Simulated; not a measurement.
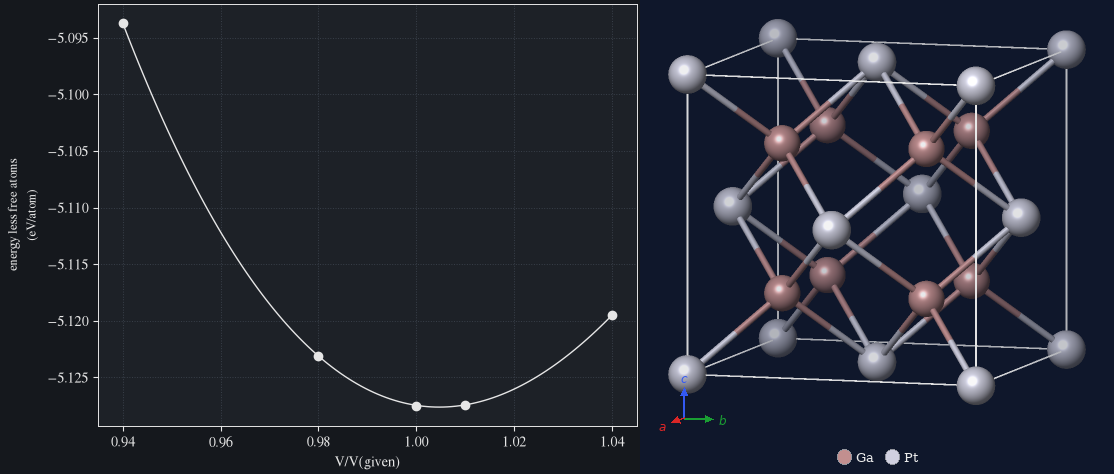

The picture above shows the energy less free atoms against V/V(given) for Ga₂Pt, space group Fm-3m (No. 225). The conventional cell is drawn beside the plot.

The given structure:
```cif
data_structure
_symmetry_space_group_name_H-M 'P 1'
_symmetry_Int_Tables_number 1
_cell_length_a 4.1797
_cell_length_b 4.1797
_cell_length_c 4.1797
_cell_angle_alpha 60.000
_cell_angle_beta 60.000
_cell_angle_gamma 60.000
_cell_volume 51.63
loop_
_atom_site_label
_atom_site_type_symbol
_atom_site_fract_x
_atom_site_fract_y
_atom_site_fract_z
_atom_site_occupancy
Ga1 Ga 0.25000 0.25000 0.25000 1
Ga2 Ga 0.75000 0.75000 0.75000 1
Pt1 Pt 0.00000 0.00000 0.00000 1
```

Computed with an electronic-structure code: periodic Kohn-Sham DFT of a crystal at fixed atoms, scaled to the stated factor times the given cell; pressure positive in compression, energy less spherical unpolarised free atoms. Level: PBEsol.

```
           setting              value
            method  all-electron LAPW
        relativity             scalar
            k mesh           12×12×12
       occupations        Fermi–Dirac
    smearing width            0.05 eV
basis error target       1 (meV/atom)
           nucleus           Gaussian
```

V(given) is 17.21 Å³/atom.

From this curve and the settings, what does the calculation give for the pressure at the same points?

The pressure falls from 10.5 GPa at V/V(given) 0.94 to −4.1 GPa at 1.04, and changes sign near 1.00.

| V/V(given) | pressure (GPa) |
| --- | --- |
| 0.94 | 10.5 |
| 0.98 | 3.5 |
| 1.00 | 0.6 |
| 1.01 | −0.7 |
| 1.04 | −4.1 |

Limits of the calculation: no spin-orbit coupling on heavy atoms.

Run times: 5 timed runs behind this (inputs of 3 atoms) took 78 s to 2.4 min of wall time each (median 92 s), on one thread of Arm Neoverse V1. Launch command: `dft run input.yaml --threads 1 --pin off --max-ram 4096MiB --backend cpu --events-out ev --progress --plain --runs-dir out`. The hosts were shared, so the times are rough. The program was a development build.
